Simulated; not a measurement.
Ti₃H: single-point calculation (part 2 of 2)

The same run, continued: Ti₃H (slab, 4 atoms in the cell); DFT PBE, scalar-relativistic, plane waves, PAW, PAW set soft_1, spin-polarised; cutoff 420 eV, 9×9×1 k-mesh, Gaussian smearing of 0.1 eV, collinear spins. The structure derives from an entry of the Crystallography Open Database.

Geometry of the input (Å; fractional positions):
```
2.9075  0.0000  0.0000
0.0000  2.9075  0.0000
0.0000  0.0000  20.8060
Ti 0.5000  0.5000  0.1923
Ti 0.0000  0.0000  0.2837
Ti 0.5000  0.5000  0.3752
H  0.5000  0.5000  0.4747
```

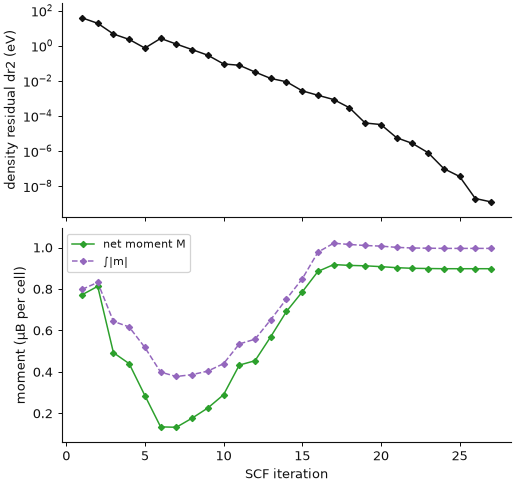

Convergence of the self-consistent field: density residual dr2 and magnetic moment against the SCF iteration. The residual comes down, with one marked jump up, by a factor of about 4, at step 6. The net moment goes from 0.8 to 0.9 μB per cell, with excursions between 0.1 and 0.9 on the way.

```
WARN: The output density's exchange-correlation potential varies sharply where the density is thin. Do not read a vacuum level from v_tot or v_xc, or from such a field of the output density. On a cell that repeats whose density bears no net charge and no dipole along the vacuum's axis use v_es (v_loc + v_h of the components); under efield.dipole_correction with no amplitude use v_es + v_field, which holds any external_charges[].barrier, or the levels of the report's work_function block, which leave it out; under a non-zero efield.amplitude the vacuum is tilted and has no level; on a cell that repeats and bears such a dipole with no correction it is tilted too, and efield.dipole_correction with no amplitude gives each side of its ramp a level where efield: is served; in a cell that repeats whose density bears a net charge (total_charge, or a fill off its count) it is curved and has none; of a slab under crystal.periodic whose density bears no net charge use v_es, which has a level on each side, short of where the two are joined; of another it falls or rises all the way out and has none; of a slab beside external_charges read slab_vacuum_level instead, which it has where they leave it neutral. The grid or the basis barely resolves most such structure, and the values can differ between equally converged runs; as a rule a tighter scf.convergence.dr2_threshold does not remove it. Where the density itself ripples (under the LDA too) a higher basis.ecutwfc lessens it. The files hold the spikes' plane waves up to the density's cutoff. Files: v_tot_of_output_density and the like, and their columns of v_z.tsv (output.write_potential); v_xc_of_output_density and the like, and their columns of v_comp_z.tsv (output.write_potential_components). Measured: with its Gaussian average of σ = 0.25 Å subtracted twice, the exchange-correlation potential is over 0.1 eV at 15 of the grid points where the equally averaged density (valence and model cores) is under 1e-3 e/Å³, and 0.237 eV at the most among them, at an averaged density of 8.7e-9 e/Å³. The input density's (outcome.potential() and, of a run that writes arrays, v_tot and v_xc) is over 0.1 eV, so measured, at 20 points of its own thin density, 0.171 eV at the most. See output.write_potential in the manual, Limitations
SCF converged after 27 iterations
Magnetization: 0.8981 μB (18.9491 up, 18.0509 down)
Absolute magnetization: 1.0005 μB (∫|ρ↑−ρ↓|, with the PAW one-centre terms)
Spin contamination: 0.0381 ħ² per cell (⟨S²⟩ above its minimum at these occupations)
Per-site moments (μB) at R_I (Å): [(0.45937797731384444, 1.155602813296531), (-0.03460406489478793, 1.155602813296531), (0.04128054663458402, 0.8538750001130077), (0.0758115139600033, 0.8538750001130077)]
Free energy (F): -7512.219666 eV
Harris-Foulkes:  -7512.219666 eV  (|F-HF|=3.02e-10)
Internal energy: -7512.196246 eV  (E = F + TS)
E sigma→0 (E₀):  -7512.207956 eV
Entropy (-TS):   -0.023420 eV (-5.855 meV/atom)
Fermi energy:    0.150235 eV
Dipole field:    D = -0.135924 V/Å  (p = -0.132122 e·Å, saw-weighted, corrected)
Work function:   Φ+ = 6.9026 eV   Φ− = 4.0745 eV
Levels:          The Fermi level and band energies are counted from a zero that moves with the ramp; work functions are not
--- Per-component energies (eV) ---
  E_band       = -942.628665
  E_kinetic    = 853.852187
  E_local      = -28783.507810  (includes V_loc(G=0)·N_el)
  E_nonlocal   = 182.845139
  E_hartree    = 13888.018494
  E_xc         = -354.583163
  E_vxc        = -444.085408  (∫ρ·V_xc dr)
  E_paw        = -3127.458147  (= ΣΔE_a)
  E_vpaw       = -523.121369  (= ΣTr[D̂ρ^β])
  E_aug_tail   = -0.001009  (compensation charges beyond the density's cutoff)
  E_efield     = 0.008979  (sawtooth field / dipole correction)
  E_vefield    = -4.647281  (∫n·V_field dr)
  E_ewald      = 9828.629082
  E_smearing   = -0.023420  (= −TS)
  E_closure    = 0.000000  (closes the sum)
  Σ components = -7512.219666   (vs F -7512.219666, Δ=0.00e0)
--- Forces (eV/Å), atoms counted from 1 ---
  atom   1  Ti    -0.00000000     0.00000000    -0.16782047
  atom   2  Ti     0.00000000     0.00000000    -0.17852624
  atom   3  Ti     0.00000000     0.00000000     1.64636194
  atom   4  H      0.00000000     0.00000000    -1.30002755
  max |Σ_I F_I| component: 1.23e-5 eV/Å
--- Band table (eV; the first three rows and the last of 30) ---
  k-point 0 ↑: bands = ["-56.7963", "-56.5796", "-56.1356", "-33.2557", "-32.8675", "-32.8242", "-32.8242", "-32.6718", "-32.6718", "-32.2641", "-32.2347", "-32.2347", "-5.2146", "-3.6206", "-2.5190", "-1.8894", "-1.4977", "-0.5295", "-0.0996", "0.9137", "1.2111", "1.2111", "2.0864"]
  k-point 1 ↑: bands = ["-56.7908", "-56.5739", "-56.1324", "-33.2504", "-32.8971", "-32.8391", "-32.8186", "-32.7202", "-32.6665", "-32.2720", "-32.2536", "-32.2347", "-4.9609", "-3.4058", "-2.3288", "-1.7562", "-1.3760", "-0.4633", "-0.0579", "0.9495", "1.1856", "1.2403", "1.8595"]
  k-point 2 ↑: bands = ["-56.7769", "-56.5593", "-56.1243", "-33.2403", "-33.0016", "-32.8537", "-32.8280", "-32.8046", "-32.6526", "-32.3517", "-32.2434", "-32.2348", "-4.2572", "-2.8584", "-1.9010", "-1.4067", "-1.0420", "-0.2897", "-0.0081", "1.0870", "1.2248", "1.2668", "1.3682"]
  k-point 14 ↓: bands = ["-56.4419", "-56.2937", "-56.1099", "-32.9846", "-32.9841", "-32.8114", "-32.8018", "-32.6652", "-32.6063", "-32.4825", "-32.4711", "-32.3473", "-1.9752", "-1.8100", "-1.0430", "-1.0314", "-1.0198", "0.1688", "0.2305", "0.5532", "2.4935", "2.5556", "2.7732"]
--- Löwdin populations: 4 sites ---
  site symbol       q [e]    m [muB]
     0     Ti     11.8581     0.7234
     1     Ti     11.8864    -0.0507
     2     Ti     11.6744     0.0796
     3      H      1.1821     0.0945
  spilling = 0.010783 (of n_electrons = 37.000000)
```

## File populations.tsv
```
# site	symbol	l	j	q_up	q_dn
# orbitals = lowdin
# n_electrons = 37.000000
# spilling = 0.010783
0	Ti	0_3S	-	0.983793	0.983489
0	Ti	0_4S	-	0.510389	0.422779
0	Ti	1_3P	-	2.994024	2.992785
0	Ti	2_3D	-	1.802530	1.168318
1	Ti	0_3S	-	0.974993	0.974262
1	Ti	0_4S	-	0.453834	0.441419
1	Ti	1_3P	-	2.994476	2.993030
1	Ti	2_3D	-	1.494569	1.559837
2	Ti	0_3S	-	0.980853	0.980582
2	Ti	0_4S	-	0.432099	0.425006
2	Ti	1_3P	-	2.993840	2.993449
2	Ti	2_3D	-	1.470226	1.398379
3	H	0_1S	-	0.638280	0.543806
```

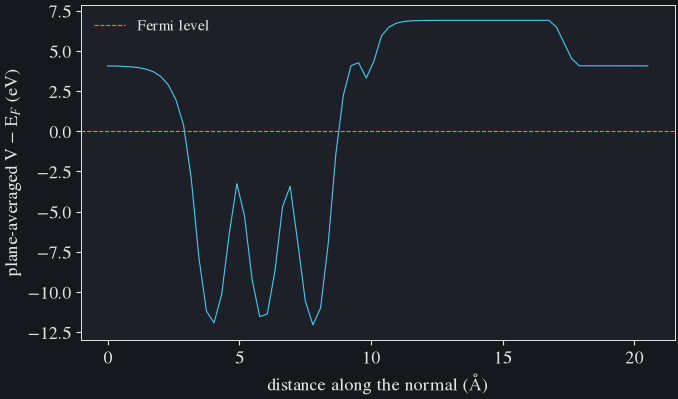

Plane average of the electrostatic potential energy of an electron across the cell, from the Fermi level. The vacuum level lies 6.90 eV above the Fermi level on the upper side and 4.07 eV on the lower.

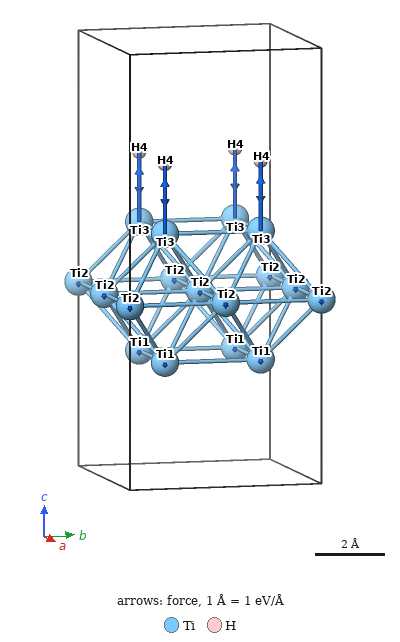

Forces on the atoms as blue arrows (ball-and-stick view of the 2 × 2 repeat of the cell, with the vacuum cut short, seen slightly off an axis; atoms are numbered from 1 in the order of the input). The largest act on Ti3 (1.65 eV/Å); H4 (1.30 eV/Å). The geometry is not a stationary point of this energy.

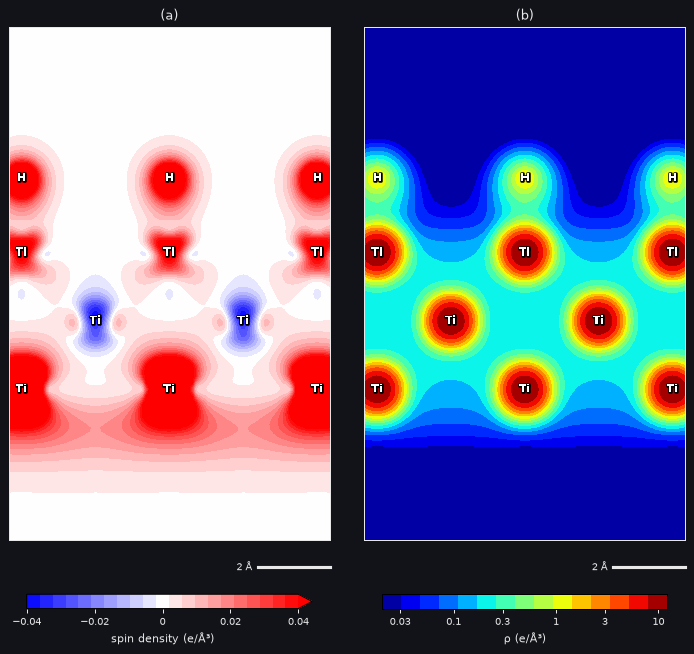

(a) magnetisation density (up minus down); (b) valence pseudo-density on the (110) plane of the calculation cell, a cut from vacuum to vacuum. Atoms in the plane: Ti and H. Ti–H (2.07 Å): ρ is about 0.41 e/Å³ halfway, with its minimum of 0.34 e/Å³ about 1.2 Å from Ti. Ti–Ti (2.80 Å): the density is about 0.22 e/Å³ at the midpoint. The density dies away to nearly zero in the vacuum. The largest spin moments sit on Ti: +0.5 μB in one cell of 4 atoms: a single local moment. The cell of the calculation (4 atoms) carries 0.9 μB net. In a PAW calculation such maps are meaningful between the atoms, not at the nuclei.

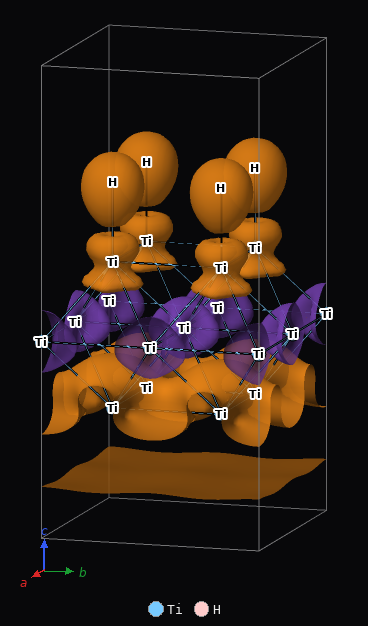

Isosurfaces of the magnetisation density (up minus down) at +0.01 (orange) and −0.01 e/Å³ (purple), seen slightly off an axis. Sticks mark near contacts. The largest spin moments sit on Ti: +0.5 μB in one cell of 4 atoms: a single local moment. The cell of the calculation (4 atoms) carries 0.9 μB net.

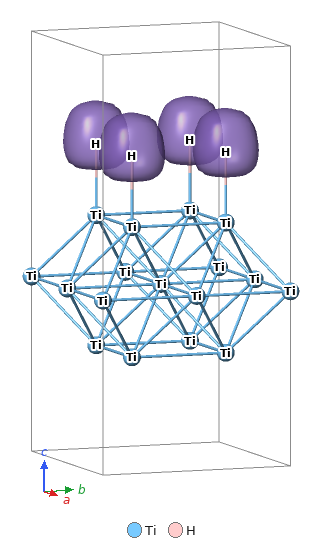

Isosurface of the ELF at 0.85 (purple), seen slightly off an axis. Only the valence region is drawn (cores and ρ < 0.01 e/Å³ removed). Sticks mark near contacts. Values along some short contacts: Ti–H (2.07 Å): the ELF climbs to about 1 towards the hydrogen, as it does in any bond to H. Ti–Ti (2.80 Å): the ELF is about 0.20 at the midpoint (no localised pair between them).

## Results in brief

| quantity | value |
| --- | --- |
| outcome | converged |
| electrons treated | 37 |
| free energy | −7512.2197 eV |
| work function, top face | 6.90 eV |
| work function, bottom face | 4.07 eV |
| Fermi energy | 0.150 eV |
| gap on the k-point mesh | none (metallic) |
| net moment of the cell | 0.90 μB |
| integrated absolute moment | 1.00 μB |
| work function (upper face) | 6.90 eV |
| largest force (length of the vector) | 1.646 eV/Å |
| hardware | 1 thread of Arm Neoverse V1, 24 GiB of memory available, shared host |
| wall time | 42 s |
| peak memory | 0.39 GiB |

## Remarks

The electronic state found may not be the lowest one. Warnings of the run: the exchange-correlation potential is rough where the density is thin.
